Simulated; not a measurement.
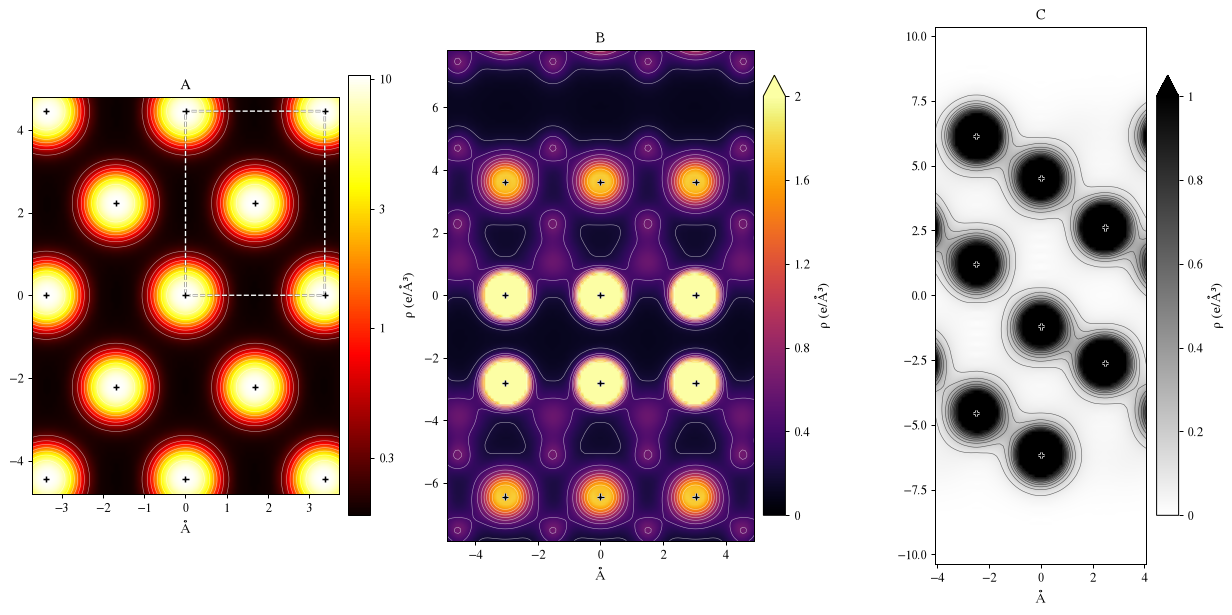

The valence electron density of 3 systems, each on a plane through atoms (crosses mark nuclei in the plane).

Level of theory: DFT PBEsol, scalar-relativistic, plane waves, PAW.

System 1: Ti$_{3}$C$_{2}$, the (100) plane of the conventional cell. Space group P6₃/mmc; a cell that goes back to a database of computed crystals (as listed there, or changed since), not necessarily the ambient phase; computed without spin polarisation.

```
Ti C
1.0
     3.04209    0.00000    0.00000
    -1.52104    2.63453    0.00000
     0.00000    0.00000   14.98465
Ti C
6 4
Direct
  0.33333 0.66667 0.84379
  0.66667 0.33333 0.34379
  0.66667 0.33333 0.15621
  0.33333 0.66667 0.65621
  0.00000 0.00000 0.00000
  0.00000 0.00000 0.50000
  0.66667 0.33333 0.91438
  0.33333 0.66667 0.41438
  0.66667 0.33333 0.58562
  0.33333 0.66667 0.08562
```

System 2: Ti, the (101̄) plane of the conventional cell. Space group I4/mmm; changed on purpose from its base cell (all atoms moved at random, sigma 0.1 A a component; relaxed back); computed without spin polarisation.

System 3: BiSe (slab), the (110) plane of the calculation cell, a cut from vacuum to vacuum. 

```xyz
8
Lattice="4.3024 0.0000 0.0000 -2.1512 3.7260 0.0000 0.0000 0.0000 27.3048" Properties=species:S:1:pos:R:3 pbc="T T T"
Bi    2.1512    1.2420    7.5001
Se    0.0000    2.4840    9.1184
Bi    0.0000    0.0000   11.0369
Se    2.1512    1.2420   12.4494
Se    0.0000    2.4840   14.8555
Bi    0.0000    0.0000   16.2679
Se    2.1512    1.2420   18.1864
Bi    0.0000    2.4840   19.8047
```

Question: Which map belongs to which system?

Answer: Panel A is system 2, Ti: the plane holds Ti. Ti–Ti (2.79 Å): the density is about 0.2 e/Å³ at the midpoint. Panel B is system 1, Ti$_{3}$C$_{2}$: the plane holds Ti and C. Ti–Ti (2.81 Å): ρ is about 0.13 e/Å³ halfway. Panel C is system 3, BiSe: the plane holds Bi and Se. Bi–Se (2.86 Å): ρ at the midpoint is about 0.33 e/Å³.

Wall-clock times: PBEsol single point (8 atoms), 54 s on one thread; PBEsol cell relaxation (2 runs, 2 to 10 atoms), 38 to 75 s each on 2 to 4 threads. They ran on Arm Neoverse V2. Launch command of the longest: `dft run input.yaml --threads 2 --pin off --max-ram 7168MiB --backend cpu --events-out ev --progress --plain --runs-dir out`. This isn't a like-for-like benchmark. The hosts were shared, and the program was a development build.
